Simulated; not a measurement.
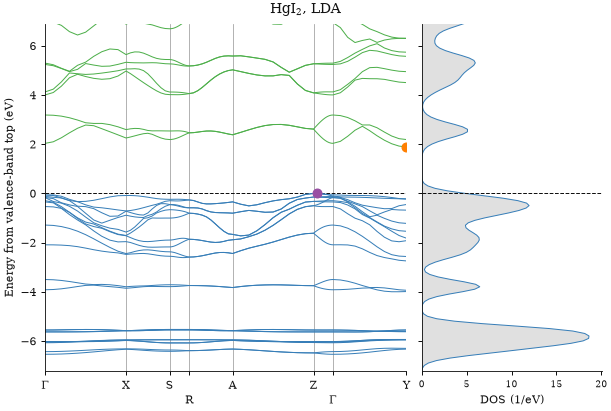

Describe the figure.

Band structure and density of states of HgI2, space group Cmc2_1 (No. 36), 6 atoms in the primitive cell (a = 4.40 Å, b = 4.40 Å, c = 13.94 Å, α = 90.00°, β = 90.00°, γ = 114.85°). Level of theory: LDA, all-electron LAPW, no spin polarisation, no spin-orbit coupling, 7×7×2 k mesh. Energies are counted from the top of the valence band. The path runs straight from each named point to the next. The DOS curve is built from the levels of the k mesh with Gaussians 0.55 eV wide, which also blur the band edges; ripples of that width can come from the mesh.

A semiconductor. The gap along this path is 1.89 eV and indirect, from the valence-band top between Z and Γ to the conduction-band bottom at Y; the smallest direct gap is 2.09 eV, at Γ. At Z the top valence band lies only 0.01 eV lower. The top valence band spans 0.5 eV and the lowest conduction band 0.9 eV. The direct gaps are 2.11 eV at Y, 2.09 eV at Γ and 2.73 eV at R. Within the window shown, the tallest peak of the filled states lies 5.8 eV under the valence-band top, at about 19 states per eV and cell.

Spin-orbit coupling is left out, which matters for Hg and I. LDA, GGA and most meta-GGA functionals understate gaps. The usual form of HgI2 is red tetragonal. In reduced coordinates of the cell that was run, X is (0.352, 0.352, 0), S is (0, 0.5, 0), R is (0, 0.5, 0.5), A is (0.352, 0.352, 0.5), Z is (0, 0, 0.5) and Y is (−0.5, 0.5, 0).

Run time: the LDA band structure behind this (6 atoms in its input) needed 3 min of wall time on 4 threads of AMD EPYC 7R43 (Zen 3). Command: `dft run input.yaml --threads 4 --pin off --max-ram 12288MiB --backend cpu --events-out ev --progress --plain --runs-dir out`. The host was shared, and the program was a development build.
